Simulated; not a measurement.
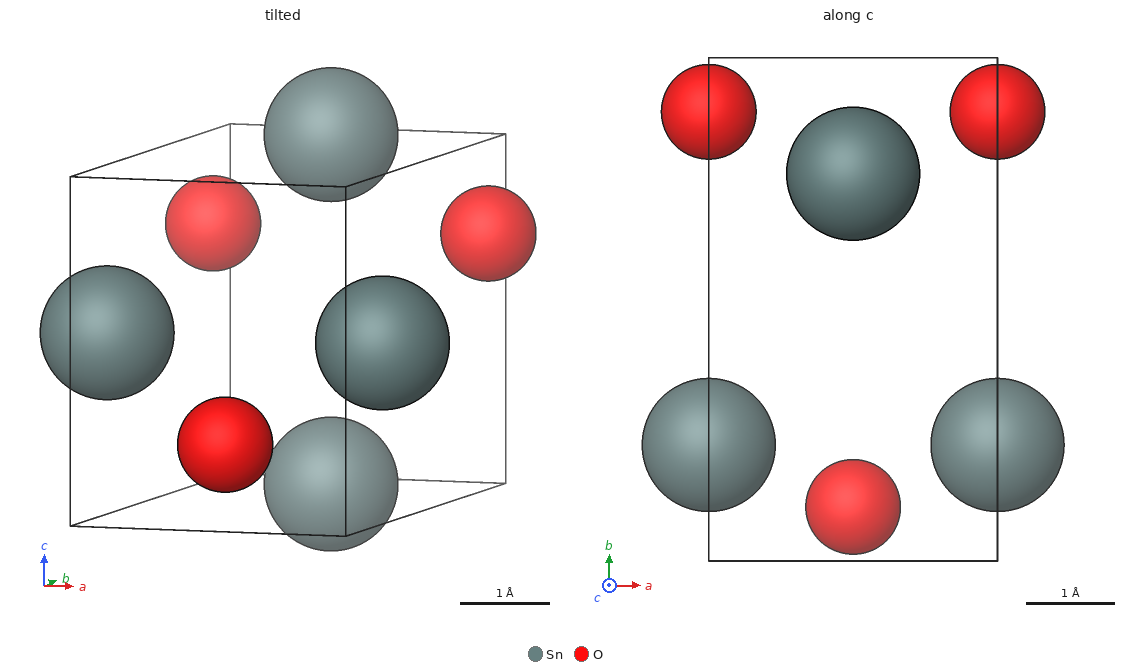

Spheres-only representation of a periodic structure, projected slightly off an axis and along the c axis. The box is the conventional unit cell; atoms on or close to its faces, edges and corners are drawn wherever they repeat.

SnO, space group Pmn2_1 (No. 31), a = 3.293 Å, b = 5.739 Å, c = 3.988 Å, α = 90.00°, β = 90.00°, γ = 90.00°. Provenance: a structure listed in the Materials Project. The cell was then strained or its atoms displaced on purpose. It was run through an electronic-structure code as a DFT input.

This one geometry was computed with an electronic-structure code (DFT, plane waves, PAW) at three levels of theory: r2SCAN, HSE06 and PBE.

> Which level gives the highest pressure at this volume, and what does that say about its equilibrium volume?

Highest: PBE (4.8 GPa), which points to the largest equilibrium volume. Lowest, with the smallest volume: r2SCAN (1.3 GPa) and HSE06 (0.9 GPa). Levels within 0.5 GPa of each other can't be told apart.

> How does the band gap change with the level of theory?

PBE: a gap of 1.36 eV, indirect; r2SCAN: a gap of 1.67 eV, indirect; HSE06: a gap of 2.05 eV, indirect.

> Collect the results in a table.

| level | cutoff (eV) | k-mesh of the run's cell | gap (eV) | pressure (GPa) |
| --- | --- | --- | --- | --- |
| r2SCAN | 500 | 8×4×6 | 1.67 | 1.3 |
| HSE06 | 420 | 6×4×4 | 2.05 | 0.9 |
| PBE | 420 | 8×4×6 | 1.36 | 4.8 |

Gaps are taken on the k-mesh, the band path or extra points of each run.

Wall time of the runs with 4 atoms in the input: PBE single point, 3.3 s; r2SCAN single point, 7.3 s; HSE06 single point, 1.7 min. They ran on 4 threads of Intel Xeon Platinum 8375C (Ice Lake). Launch command: `dft run input.yaml --threads 4 --pin off --max-ram 4608MiB --backend cpu --events-out ev --progress --plain --runs-dir out`. The times give a sense of scale, and aren't a controlled comparison. The hosts were shared, so the times are rough. The program was a development build.
